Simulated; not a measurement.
## Cu: a changed input and its effect

System: Cu (2 atoms in the cell).
Method of run 1: DFT PBE, scalar-relativistic, plane waves, PAW, no spin polarisation.

The structure derives from a Materials Project entry. Text and figures count atoms from 1; the logs count them from 0 in places.

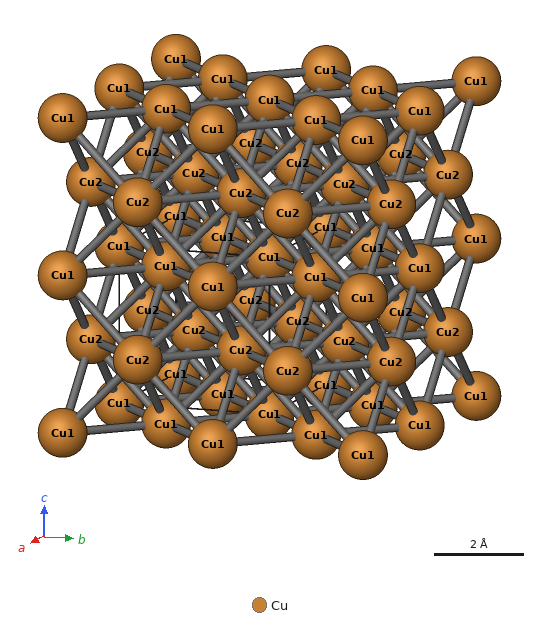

The structure (ball-and-stick view of the cell 2 times as large as that of the calculation, set on its symmetry axes, repeated 2 × 2 × 2, seen slightly off an axis; atoms are numbered from 1 in the order of the input).

### Input, run 1
```yaml
crystal:
  lattice:
    - [1.8149014053, 1.8149014053, 0.0]
    - [-1.8149014053, 1.8149014053, 0.0]
    - [0.0, 0.0, 3.6298028106]
  atoms:
    - { symbol: Cu, position: [0.0, 0.0, 0.0] }
    - { symbol: Cu, position: [0.5, 0.5, 0.5] }
basis:
  ecutwfc: 420
kpoints:
  mp_grid: { grid: [20, 20, 14] }
hamiltonian:
  xc: pbe
scf:
  occupations: { method: gaussian, width: 0.1 }
output:
  forces: true
  stress: true
  eigenvalues: true
```

Launched with:
```bash
dft run input.yaml --threads 1 --pin off --max-ram 2560MiB --backend cpu --events-out ev --progress --plain --runs-dir out
```

Hardware: 1 thread of AMD EPYC (Zen 3), 64 GiB of memory available, shared host.

### Output, shortened to warnings, some set-up lines, iterations and results (run 1)
```
Basis set: ecut = 420 eV, 481 PW (Γ), exchange–correlation on 36×36×50 points (8 copies of the dense FFT grid, shifted against one another)
Symmetry: 32 space group operations
k-points: 528 of 5600
Initial density: superposition of atomic densities (neutral atoms: chi_scale 0, normalization atom), corrected by the library's trained network
[...]
SCF iter   1: F=—  HF=-13250.350059 eV  |F-HF|=—  |Δ(HF+E_count)|=         —  Δρ=7.84e-4  dr2=4.48e-5  ethr=1.77e-3  ⟨swp⟩=4.9  Hψ=44156  notcnv=0
SCF iter   2: F=—  HF=-13250.350389 eV  |F-HF|=—  |Δ(HF+E_count)|=   3.30e-4  Δρ=5.46e-4  dr2=3.21e-5  ethr=1.18e-7  ⟨swp⟩=3.0  Hψ=32303  notcnv=0  defer=1
SCF iter   3: F=—  HF=-13250.350420 eV  |F-HF|=—  |Δ(HF+E_count)|=   3.16e-5  Δρ=2.55e-4  dr2=7.15e-6  ethr=8.45e-8  ⟨swp⟩=2.0  Hψ=17866  notcnv=0  defer=1
SCF iter   4: F=—  HF=-13250.350419 eV  |F-HF|=—  |Δ(HF+E_count)|=   1.53e-6  Δρ=3.11e-5  dr2=8.68e-8  ethr=1.88e-8  ⟨swp⟩=2.0  Hψ=17526  notcnv=0  defer=1
SCF iter   5: F=-13250.350419 eV  HF=-13250.350419 eV  |F-HF|=9.94e-9  |Δ(HF+E_count)|=   8.77e-8  Δρ=6.54e-6  dr2=1.23e-9  ethr=2.28e-10  ⟨swp⟩=2.1  Hψ=18497  notcnv=0  …
SCF iter   6: F=-13250.350419 eV  HF=-13250.350419 eV  |F-HF|=1.27e-11  |Δ(HF+E_count)|=   1.08e-8  Δρ=5.74e-7  dr2=3.56e-11  ethr=3.24e-12  ⟨swp⟩=2.3  Hψ=39152  notcnv=0
SCF 1 converged in 6 iterations: F = -13250.350419 eV  dr2 = 3.56e-11
SCF converged after 6 iterations
Free energy (F): -13250.350419 eV
Harris-Foulkes:  -13250.350419 eV  (|F-HF|=1.27e-11)
Internal energy: -13250.347077 eV  (E = F + TS)
E sigma→0 (E₀):  -13250.348748 eV
Entropy (-TS):   -0.003342 eV (-1.671 meV/atom)
Fermi energy:    16.508005 eV
--- Per-component energies (eV) ---
  E_band       = -727.386418
  E_kinetic    = 599.592532
  E_local      = -8145.812838  (includes V_loc(G=0)·N_el)
  E_nonlocal   = 779.792889
  E_hartree    = 3586.987751
  E_xc         = -178.966974
  E_vxc        = -230.942848  (∫ρ·V_xc dr)
  E_paw        = -3325.920271  (= ΣΔE_a)
  E_vpaw       = -903.992642  (= ΣTr[D̂ρ^β])
  E_aug_tail   = 0.000488  (compensation charges beyond the density's cutoff)
  E_ewald      = -6566.020654
  E_smearing   = -0.003342  (= −TS)
  E_closure    = 0.000000  (closes the sum)
  Σ components = -13250.350419   (vs F -13250.350419, Δ=0.00e0)
--- Forces (eV/Å), atoms counted from 1 ---
  atom   1  Cu     0.00000000     0.00000000     0.00000000
  atom   2  Cu    -0.00000000     0.00000000    -0.00000000
  max |Σ_I F_I| component: 5.05e-29 eV/Å
--- Stress (GPa, compression-positive) ---
        0.051794       0.000000       0.000000
        0.000000       0.051794       0.000000
        0.000000       0.000000      -0.142548
  P = ⅓ Tr σ = -0.0130 GPa (-0.130 kbar)
```

For run 2 the input was changed thus:
```diff
-  mp_grid: { grid: [20, 20, 14] }
+  mp_grid: { grid: [20, 19, 15] }
+  max_iter: 60
```

What does this change do to the results?

The free energy of run 2 is 0.41 meV per atom higher, which comes mainly from the change of mesh; a solver setting shouldn't move a converged energy. The number of SCF iterations is the same. The irreducible k-points go from 528 to 880.

### Output, shortened to warnings, some set-up lines, iterations and results (run 2)
```
Warning: crystal.symmetry: narrowed to the stabiliser of the k-point mesh — unitary ops 32 → 16; excluded 16 operations that carry a point of the 20×19×15 mesh (shift [0, 0, 0]) off the mesh (the run samples exactly the mesh kpoints.mp_grid names, as under crystal.symmetry.detect: false, and its converged state has the mesh's symmetry, not the crystal's; ε∞, the Born charges and the force …
Basis set: ecut = 420 eV, 481 PW (Γ), exchange–correlation on 36×36×50 points (8 copies of the dense FFT grid, shifted against one another)
Symmetry: 16 space group operations
k-points: 880 of 5700
Initial density: superposition of atomic densities (neutral atoms: chi_scale 0, normalization atom), corrected by the library's trained network
[...]
SCF iter   1: F=—  HF=-13250.349237 eV  |F-HF|=—  |Δ(HF+E_count)|=         —  Δρ=7.69e-4  dr2=3.42e-5  ethr=1.77e-3  ⟨swp⟩=4.9  Hψ=73590  notcnv=0
SCF iter   2: F=—  HF=-13250.349563 eV  |F-HF|=—  |Δ(HF+E_count)|=   3.26e-4  Δρ=5.22e-4  dr2=2.53e-5  ethr=8.99e-8  ⟨swp⟩=3.0  Hψ=54238  notcnv=0
SCF iter   3: F=—  HF=-13250.349589 eV  |F-HF|=—  |Δ(HF+E_count)|=   2.65e-5  Δρ=1.87e-4  dr2=2.45e-6  ethr=6.67e-8  ⟨swp⟩=2.0  Hψ=29739  notcnv=0
SCF iter   4: F=-13250.349593 eV  HF=-13250.349593 eV  |F-HF|=1.00e-7  |Δ(HF+E_count)|=   3.44e-6  Δρ=2.69e-5  dr2=5.13e-8  ethr=6.45e-9  ⟨swp⟩=2.0  Hψ=29860  notcnv=0
SCF iter   5: F=-13250.349593 eV  HF=-13250.349593 eV  |F-HF|=7.71e-10  |Δ(HF+E_count)|=   1.08e-7  Δρ=4.18e-6  dr2=9.95e-10  ethr=1.35e-10  ⟨swp⟩=2.2  Hψ=30234  notcnv=0
SCF iter   6: F=-13250.349593 eV  HF=-13250.349593 eV  |F-HF|=1.82e-12  |Δ(HF+E_count)|=   1.38e-9  Δρ=3.22e-7  dr2=1.07e-11  ethr=2.62e-12  ⟨swp⟩=1.9  Hψ=63969  notcnv=0
SCF 1 converged in 6 iterations: F = -13250.349593 eV  dr2 = 1.07e-11
SCF converged after 6 iterations
Free energy (F): -13250.349593 eV
Harris-Foulkes:  -13250.349593 eV  (|F-HF|=1.82e-12)
Internal energy: -13250.346282 eV  (E = F + TS)
E sigma→0 (E₀):  -13250.347938 eV
Entropy (-TS):   -0.003310 eV (-1.655 meV/atom)
Fermi energy:    16.514601 eV
--- Per-component energies (eV) ---
  E_band       = -727.458500
  E_kinetic    = 599.578762
  E_local      = -8145.692936  (includes V_loc(G=0)·N_el)
  E_nonlocal   = 779.756870
  E_hartree    = 3586.888020
  E_xc         = -178.968081
  E_vxc        = -230.944366  (∫ρ·V_xc dr)
  E_paw        = -3325.888750  (= ΣΔE_a)
  E_vpaw       = -903.933610  (= ΣTr[D̂ρ^β])
  E_aug_tail   = 0.000488  (compensation charges beyond the density's cutoff)
  E_ewald      = -6566.020654
  E_smearing   = -0.003310  (= −TS)
  E_closure    = 0.000000  (closes the sum)
  Σ components = -13250.349593   (vs F -13250.349593, Δ=0.00e0)
--- Forces (eV/Å), atoms counted from 1 ---
  atom   1  Cu     0.00000000     0.00000000     0.00000000
  atom   2  Cu    -0.00000000     0.00000000    -0.00000000
  max |Σ_I F_I| component: 9.71e-29 eV/Å
--- Stress (GPa, compression-positive) ---
       -0.079605       0.326000       0.000000
        0.326000      -0.079605       0.000000
        0.000000       0.000000      -0.009138
  P = ⅓ Tr σ = -0.0561 GPa (-0.561 kbar)
```

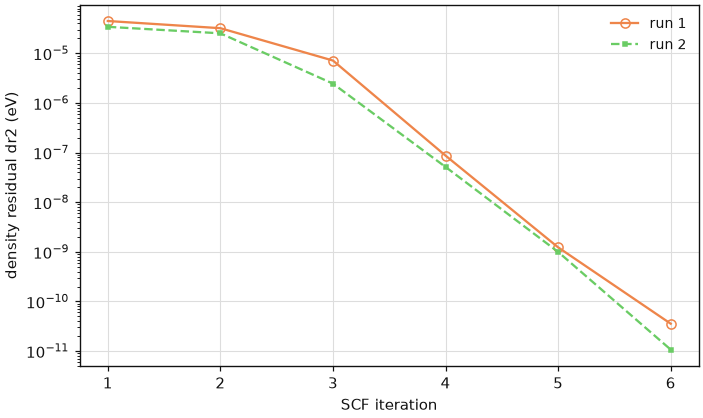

Convergence of the two runs: density residual dr2 against the SCF iteration. Run 1 takes 6 iterations in all, and run 2 takes 6.

### The two runs side by side

| quantity | run 1 | run 2 |
| --- | --- | --- |
| outcome | converged | converged |
| free energy per atom (eV) | −6625.1752 | −6625.1748 |
| energy per atom, smearing taken to zero (eV) | −6625.1744 | −6625.1740 |
| gap on the mesh (eV) | 0.00 | 0.00 |
| pressure (GPa) | −0.01 | −0.06 |
| largest force (eV/Å) | 0.000 | 0.000 |
| SCF iterations | 6 | 6 |
| irreducible k-points | 528 | 880 |
| plane waves at Γ | 481 | 481 |
| wall time (shared host) | 17 s | 22 s |

For run 2: This input holds a deliberate fault: a mesh that breaks the symmetry (`kpoints.mp_grid.grid`). It hardly changed the energy here: the run converged to that of the sound run within 1 meV per atom. Warnings: the k-point mesh lowers the symmetry that the run can use.
